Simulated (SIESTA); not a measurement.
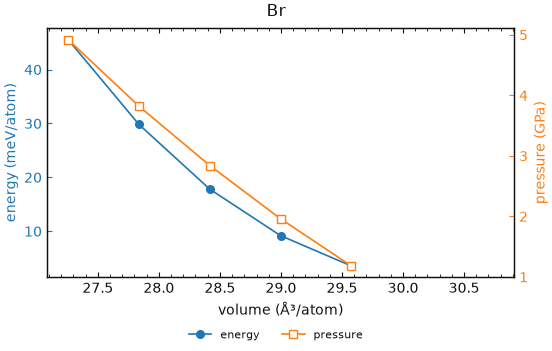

The figure shows the energy and pressure against volume for Br, space group I4/mmm (No. 139).

Cell as given: a = 4.105 Å, b = 4.105 Å, c = 4.105 Å, α = 139.42°, β = 139.42°, γ = 58.73°; 1 atom.

Computed with SIESTA 5.4.2: DFT in numerical atomic orbitals with pseudopotentials, no spin polarisation; energies at scaled volumes of the given cell, shape and fractions fixed, counted from the fit's minimum, third-order Birch-Murnaghan fit. Level: PBE.

- k mesh: 13×13×13
- occupations: Fermi–Dirac
- smearing width: 0.05 eV
- potentials: PseudoDojo 0.4 standard, converted to PSML, two zetas on semicore shells
- program settings: basis DZP, mesh cutoff 500 Ry

The points at volume 30.16 Å³/atom and 30.74 Å³/atom are left out of the plot. What values does the calculation give there?

```json
{"volume (Å³/atom)": "30.16", "energy (meV/atom)": "0.58", "pressure (GPa)": "0.47"}
{"volume (Å³/atom)": "30.74", "energy (meV/atom)": "0.09", "pressure (GPa)": "-0.17"}
```

Caveats: mulliken charges mean little with such far-reaching orbitals; the atomic fractions, and in a volume scan the shape, are frozen while scaling, which makes layered, chain and framework solids too stiff.

Cost: a run of the PBE equation of state behind this needed 3.2 min of wall time on one thread of Intel Xeon at 2.5 GHz (Skylake/Cascade Lake). The host was shared, so the time is rough.
